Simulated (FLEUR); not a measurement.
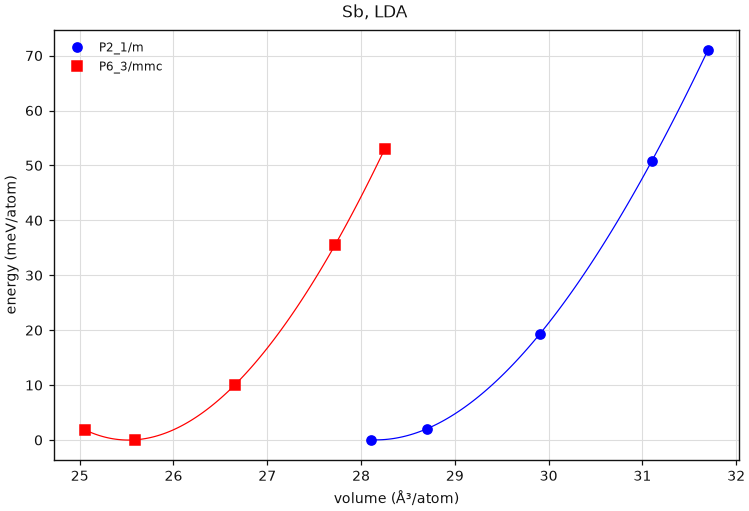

Plotted: energy against volume, with one curve for each structure, for Sb. Each energy curve has its own zero, so the curves don't rank the structures.

Calculation (FLEUR MaX-R8.1 (later development tree)): all-electron LAPW DFT, no spin polarisation; energies at scaled volumes of the given cell, shape and fractions fixed, counted from the fit's minimum, third-order Birch-Murnaghan fit. Level: LDA.

| setting | value |
| --- | --- |
| occupations | Fermi–Dirac |
| smearing width | 0.05 eV |
| potentials | all electron |

Settings that differ: P2_1/m: k mesh 9×6×6; P6_3/mmc: k mesh 9×9×5.

**Order the curves by fitted equilibrium volume, smallest first.**

P6_3/mmc 25.520, P2_1/m 28.158 Å³/atom.

**Order the curves by fitted bulk modulus, smallest first.**

P2_1/m 63.7, P6_3/mmc 68.5 GPa.

Caveats: the fit and the printed pressures may not fully agree, or the minimum may lie near the end of the range (P2_1/m); the atomic fractions, and in a volume scan the shape, are frozen while scaling, which makes layered, chain and framework solids too stiff.
